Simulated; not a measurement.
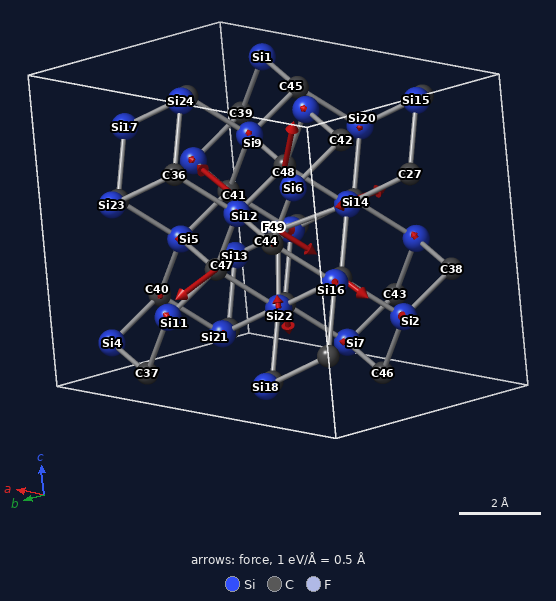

Starting geometry of a defect cell of composition Si₂₄C₂₄F with the computed forces as red arrows. Style: ball-and-stick. Shown: the cell of the calculation (origin shifted), from a free direction.

Case: F interstitial, charge +0, atoms relaxed at the host's cell.

These are results of DFT PBE, scalar-relativistic, plane waves, PAW, not measurements. Set-up: plane-wave cutoff 420 eV; k-point mesh 2 × 2 × 2; occupations gaussian; smearing width 0.01 eV; mesh shifted by (0.5, 0.5, 0.5); collinear spin; atoms relaxed in a fixed cell; force threshold 0.025 eV/Å; at most 45 steps.

Is this structure relaxed? If not, where do the atoms go?

It isn't relaxed: the largest force vector, on C atoms, is 2.90 eV/Å. The atoms end up moving mostly along the starting forces (cosine between the two patterns 0.86). The F atom moves most: 0.16 Å along [−1 −1 −1]. Largest moves by element: F 0.16 Å, C 0.10 Å, Si 0.06 Å. The cell doesn't change. Near-neighbour distances that change, for instance: F–Si 1.976 → 1.885 Å, C–Si 1.893 → 1.947 Å, C–Si 1.907 → 1.861 Å, C–Si 1.893 → 1.854 Å. Bond angles that change, for instance: C–Si–F 64.6° → 72.3°, Si–C–Si 109.5° → 103.2°, Si–F–Si 102.9° → 108.2°. Over 4 accepted moves (5 points after the start) the energy falls by 0.964 eV per cell of the calculation. The largest force component goes from 2.6 to 0.0027 eV/Å. 1 step only repeated the SCF at the same geometry. The program noted that the starting moments weren't kept.

Limits of the set-up: the k-point mesh may be coarse for a cell with partly filled bands; the periodic images lie only 8.0 Å apart, so the values are limited by the cell's size.

Cost: a run of the PBE relaxation behind this (49 atoms in its input) took 1.7 min of wall time on 4 threads of Arm Neoverse V1, with a peak memory of 1.7 GiB. Command: `dft run input.yaml --threads 4 --pin off --max-ram 6144MiB --backend cpu --events-out ev --progress --plain --runs-dir out`. The machine was shared, so the time is rough. The program was a development build.
